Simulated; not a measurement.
**Run report: Al₃GaN₄, band-structure calculation (part 2 of 2)**

Continued. System: Al₃GaN₄ (P-43m, 8 atoms in the cell). Method: DFT HSE06, scalar-relativistic, plane waves, PAW, no spin polarisation; cutoff 420 eV, 4×4×4 k-mesh, Gaussian smearing of 0.02 eV. The structure derives from a Materials Project entry.

Geometry of the input (Å; fractional positions):
```
4.4386  0.0000  0.0000
0.0000  4.4386  0.0000
0.0000  0.0000  4.4386
Al 0.5000  0.5000  0.0000
Al 0.5000  0.0000  0.5000
Al 0.0000  0.5000  0.5000
Ga 0.0000  0.0000  0.0000
N  0.7441  0.7441  0.2559
N  0.7441  0.2559  0.7441
N  0.2559  0.7441  0.7441
N  0.2559  0.2559  0.2559
```

**Output, continued**
```
--- Per-component energies (eV) ---
  E_band       = -57.644587
  E_kinetic    = 722.249053
  E_local      = -3088.284527  (includes V_loc(G=0)·N_el)
  E_nonlocal   = 636.796426
  E_hartree    = 1358.394257
  E_xc         = -350.333734
  E_vxc        = -366.635917  (∫ρ·V_xc dr)
  E_exx        = -115.328307  (= α·E_x^exact, valence–valence)
  E_paw        = -3875.937308  (= ΣΔE_a)
  E_vpaw       = -447.899496  (= ΣTr[D̂ρ^β])
  E_aug_tail   = 0.000307  (compensation charges beyond the density's cutoff)
  E_ewald      = -2229.771433
  E_core_change = -0.110885  (= ΣΔE_core)
  E_smearing   = -0.000000  (= −TS)
  E_closure    = -0.000000  (closes the sum)
  Σ components = -6942.326150   (vs F -6942.326150, Δ=0.00e0)
--- Forces (eV/Å), atoms counted from 1 ---
  atom   1  Al    -0.00000000    -0.00000000    -0.00000000
  atom   2  Al    -0.00000000    -0.00000000    -0.00000000
  atom   3  Al    -0.00000000    -0.00000000    -0.00000000
  atom   4  Ga    -0.00000000     0.00000000    -0.00000000
  atom   5  N      0.06379109     0.06379109    -0.06379109
  atom   6  N      0.06379109    -0.06379109     0.06379109
  atom   7  N     -0.06379109     0.06379109     0.06379109
  atom   8  N     -0.06379109    -0.06379109    -0.06379109
  max |Σ_I F_I| component: 1.53e-16 eV/Å
--- Stress (GPa, compression-positive) ---
       -5.488246       0.000000       0.000000
        0.000000      -5.488246      -0.000000
       -0.000000       0.000000      -5.488246
  P = ⅓ Tr σ = -5.4882 GPa (-54.882 kbar)
--- Band table (eV; the first three rows and the last of 10) ---
  k-point 0: bands = ["-10.0195", "-8.9016", "-8.9016", "-8.9016", "-8.3933", "-8.3933", "-6.7873", "-6.7873", "-6.7873", "0.4859", "1.2619", "1.2619", "4.3401", "4.3401", "4.3401", "4.3913", "4.3913", "4.3913", "6.4835", "6.4835", "6.4835", "11.0881", "11.0881", "11.0881", "11.1033", "14.8718", "16.4548", "16.4548", "19.8995"]
  k-point 1: bands = ["-9.7557", "-8.9148", "-8.9148", "-8.8986", "-8.3915", "-8.3849", "-7.3107", "-6.7387", "-6.7387", "0.9600", "1.5728", "1.8121", "3.6953", "3.7818", "3.8755", "3.8755", "4.6254", "4.6254", "5.2832", "6.1381", "6.1381", "11.8684", "12.3357", "12.3357", "12.4488", "15.6820", "17.1269", "17.4490", "18.9470"]
  k-point 2: bands = ["-9.3557", "-8.9276", "-8.9276", "-8.8884", "-8.3898", "-8.3557", "-7.9731", "-6.6896", "-6.6896", "1.6987", "2.1589", "2.6352", "2.9677", "3.0981", "3.4679", "3.4679", "3.6767", "5.1770", "5.1770", "5.4925", "5.4925", "13.3323", "13.4320", "13.9167", "13.9167", "16.4811", "17.6130", "19.0250", "19.1091"]
  k-point 9: bands = ["-9.1050", "-9.1050", "-9.1050", "-8.3672", "-8.3672", "-8.0383", "-7.1926", "-7.1926", "-7.1926", "-0.4151", "0.1549", "0.1549", "0.1549", "5.6684", "5.6684", "5.6684", "5.7854", "5.7854", "6.1182", "6.1182", "6.1182", "13.3354", "14.7537", "14.7537", "14.7537", "17.5675", "17.7057", "17.7057", "17.7057"]
--- Löwdin populations: 8 sites ---
  site symbol       q [e]
     0     Al      1.8853
     1     Al      1.8853
     2     Al      1.8853
     3     Ga     12.2339
     4      N      5.9688
     5      N      5.9688
     6      N      5.9688
     7      N      5.9688
  spilling = 0.005591 (of n_electrons = 42.000000)
```

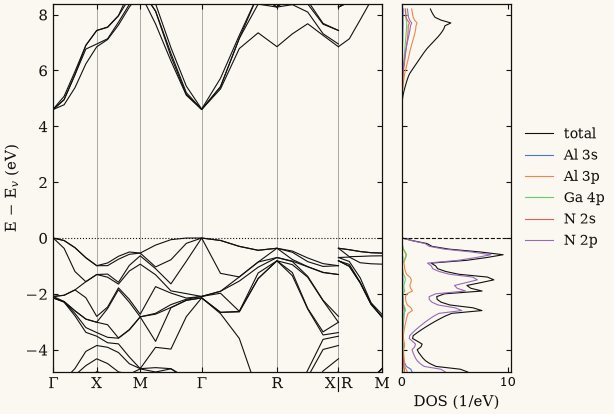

Fig. 1: Band structure along Γ–X–M–Γ–R–X|R–M and density of states (projected on Löwdin-orthogonalised atomic shells), with energies from the valence-band top. There is a gap of 4.60 eV on this path, direct, at Γ.

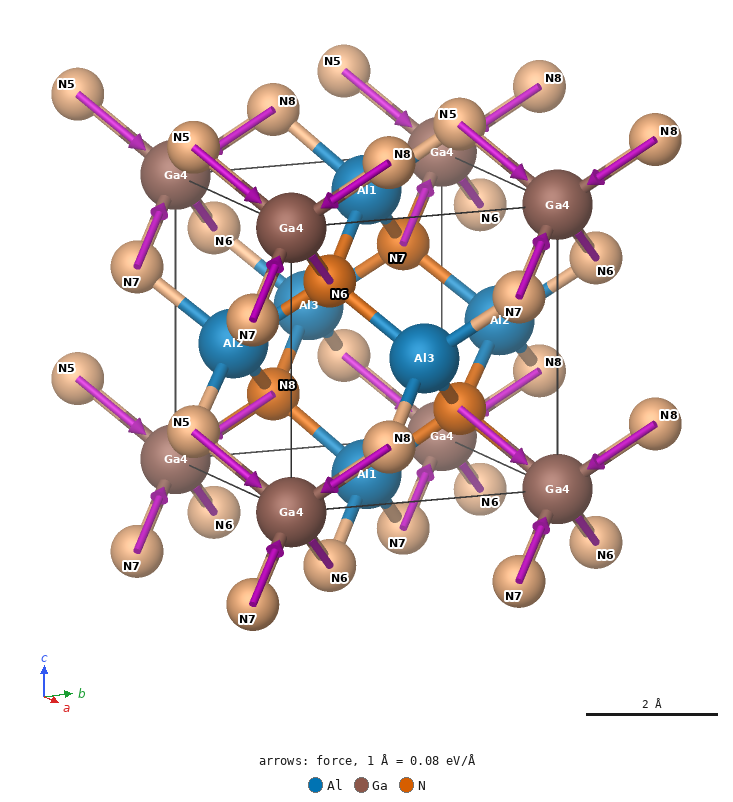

Fig. 2: Forces on the atoms as pink arrows (ball-and-stick view of the cell of the calculation, seen slightly off an axis; neighbours outside the cell are drawn fainter; atoms are numbered from 1 in the order of the input). The largest act on all 4 N atoms (0.11 eV/Å). The geometry is not a stationary point of this energy.

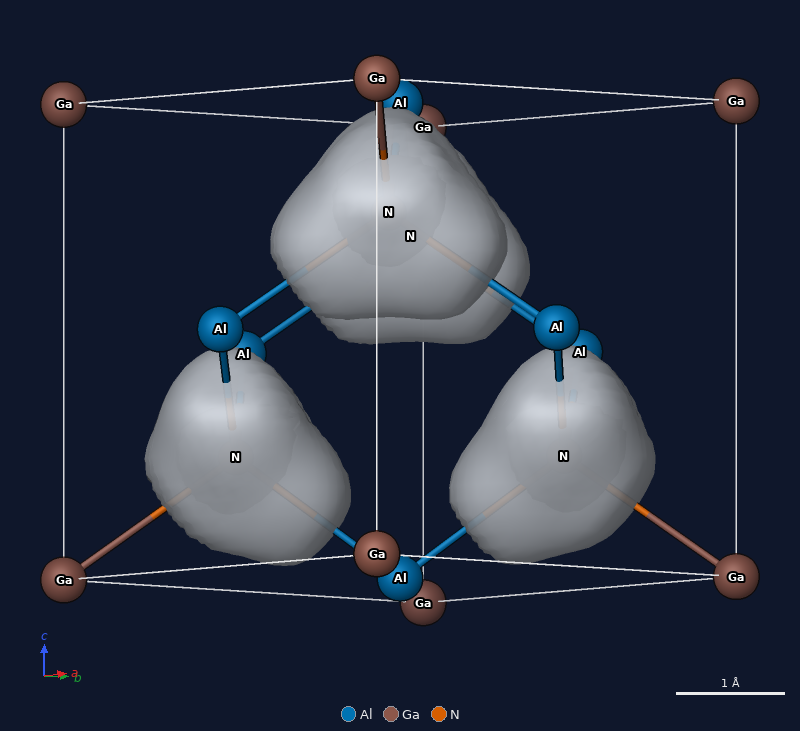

Fig. 3: Isosurface of the ELF at 0.75 (grey), seen at an oblique angle. Core shells and regions of very low density are left out. Sticks mark near contacts. The outline is the cell set on symmetry axes. Values along some short contacts: Al–N (1.91 Å): the ELF peaks at about 0.90 between the atoms (a polar covalent bond). Ga–N (1.97 Å): the ELF is about 0.45 at the midpoint. The plotted fields are those of the smooth pseudo-waves, so they aren't physical inside the PAW spheres.

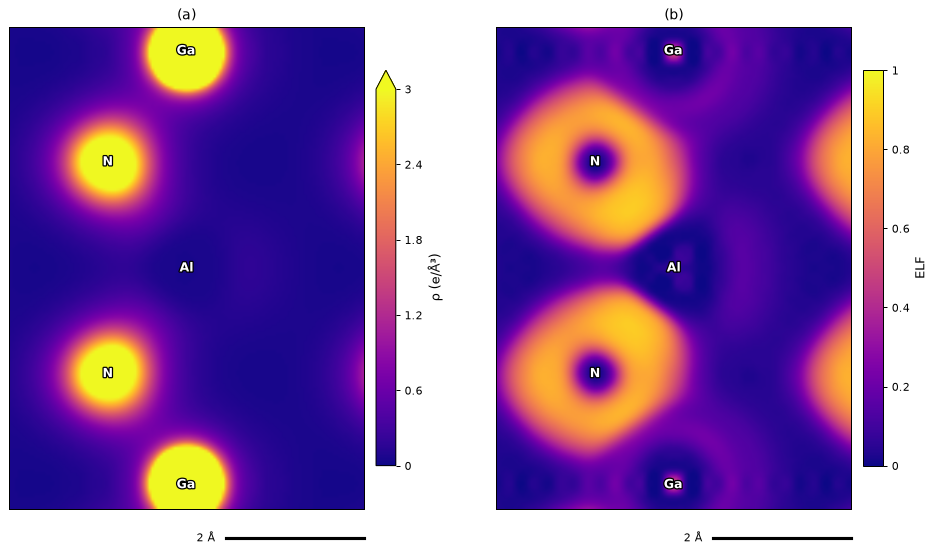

Fig. 4: (a) valence pseudo-density; (b) ELF on the (101) plane of the conventional cell. Atoms in the plane: Al, Ga and N. Al–N (1.91 Å): ρ at the midpoint is about 0.68 e/Å³; the ELF peaks at about 0.90 between the atoms (a shared but strongly polarised pair). Ga–N (1.97 Å): ρ is about 0.71 e/Å³ halfway; the ELF is about 0.45 at the midpoint. Away from the nuclei the density in this plane falls to 0.04 e/Å³ at its lowest. The strong features right at Ga lie inside the PAW spheres (semicore, d or f shells) and say nothing about bonding.

**Key numbers**

- outcome: converged
- space group (tolerance 0.01 Å): P-43m (215)
- electrons treated: 42
- free energy: −6942.3262 eV
- Fermi energy: 8.786 eV
- gap on the k-point mesh: 4.60 eV
- gap on the band path: 4.60 eV
- pressure: −5.49 GPa
- largest force (length of the vector): 0.110 eV/Å
- wall time: 1.9 min (CPU time 3.7 min)
- peak memory: 1.5 GiB

The program warns: the exchange loop's threshold is looser than advised for the stress; the SCF threshold is looser than advised for the printed stress. The cell is under a tension of 5.5 GPa at this level, so it is not at its volume of zero pressure.

Hardware: 2 threads of AMD EPYC 9R45 (Zen 5). The host was shared, and the program was a development build.
